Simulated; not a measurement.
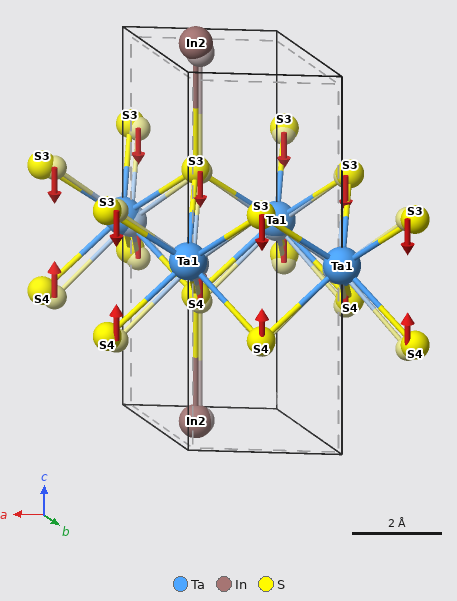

A symmetric starting cell of TaInS$_{2}$, drawn pale, and a changed version of it, drawn solid. The red arrows show how the atoms are displaced (without the part that the change of the cell carries along), magnified 10 times. Besides, the cell is strained by +2.7 % along c and +5.7 % across it (volume +14.7 %). The picture is a ball-and-stick view of the cell of the calculation, seen from a free direction.

Level of theory: DFT PBE, scalar-relativistic, plane waves, PAW. Set-up: plane-wave cutoff 420 eV; k-point mesh 15 × 15 × 6; occupations gaussian; smearing width 0.1 eV; no spin polarisation.

Question: How are the atoms displaced, and what does the calculation give?

Answer: The S atoms are displaced by 0.09 Å relative to the cell: S3 0.09 Å along −c. No relaxation follows. The starting cell wasn't computed here and needn't be at equilibrium, so the pressure needn't be due to the change alone. Near-neighbour distances before and after: In–S 2.862 → 3.026 Å, S–Ta 2.465 → 2.524 Å. The space group stays P-6m2 (No. 187). The pressure is −5.6 GPa (not all of it need come from the change, since the unchanged cell can be under pressure at this level too). The principal stresses (compression positive) are −1.7 GPa along c and −7.6 GPa across it. The largest forces, 0.049 eV/Å, act on S3 and S4.

The PBE single point behind this (4 atoms in its input) needed 23 s of wall time on one thread (processor not recorded). Launch command: `dft run input.yaml --threads 1 --pin off --max-ram 1331MiB --backend cpu --events-out ev --progress --plain --runs-dir out`. The program was a development build.
